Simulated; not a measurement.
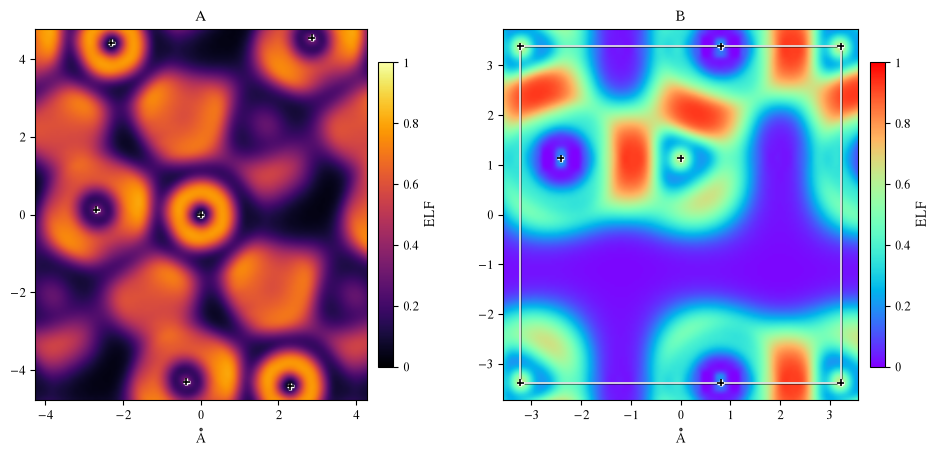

The electron localisation function of 2 systems, each on a plane through atoms (crosses mark nuclei in the plane).

The calculation used DFT r2SCAN, scalar-relativistic, plane waves, PAW.

System 1: SiGe, the (110) plane of the conventional cell. Space group P6₃mc; a cell that goes back to a database of computed crystals (as listed there, or changed since), not necessarily the ambient phase.

```
Si Ge
1.0
     3.90438    0.00000    0.00000
    -1.95219    3.38129    0.00000
     0.00000    0.00000    6.45368
Si Ge
2 2
Cartesian
  1.9522 1.1271 5.6435
  0.0000 2.2542 2.4167
  1.9522 1.1271 3.2303
  0.0000 2.2542 0.0034
```

System 2: NbAs₂, the (110) plane of the conventional cell. Space group C2/m.

```cif
data_structure
_symmetry_space_group_name_H-M 'P 1'
_symmetry_Int_Tables_number 1
_cell_length_a 9.3746
_cell_length_b 3.4159
_cell_length_c 7.8410
_cell_angle_alpha 90.000
_cell_angle_beta 119.469
_cell_angle_gamma 90.000
_cell_volume 218.61
loop_
_atom_site_label
_atom_site_type_symbol
_atom_site_fract_x
_atom_site_fract_y
_atom_site_fract_z
_atom_site_occupancy
Nb1 Nb 0.34270 0.00000 0.30348 1
Nb2 Nb 0.84270 0.50000 0.30348 1
Nb3 Nb 0.15730 0.50000 0.69652 1
Nb4 Nb 0.65730 0.00000 0.69652 1
As1 As 0.14063 0.49997 0.02862 1
As2 As 0.64063 0.99997 0.02862 1
As3 As 0.35937 0.99997 0.97138 1
As4 As 0.85937 0.49997 0.97138 1
As5 As 0.09482 0.00000 0.39492 1
As6 As 0.59482 0.50000 0.39492 1
As7 As 0.40518 0.50000 0.60508 1
As8 As 0.90518 0.00000 0.60508 1
```

Which map belongs to which system?

Answer. Panel A is system 2, NbAs₂: the plane holds Nb and As. Nb–As (2.68 Å): the ELF peaks at about 0.80 between the atoms. Panel B is system 1, SiGe: the plane holds Si and Ge. Si–Ge (2.40 Å): the ELF peaks at about 0.95 between the atoms (a covalent bond).

One of the runs behind this, the r2SCAN cell relaxation (4 atoms in its input), took 2.7 min (wall time) on one thread of Intel Xeon at 2.5 GHz (Skylake/Cascade Lake), with a peak memory of 0.57 GiB. Launch command: `dft run input.yaml --threads 1 --pin off --max-ram 2560MiB --backend cpu --events-out ev --progress --plain --runs-dir out`. The host was shared, so the time is rough. The program was a development build.
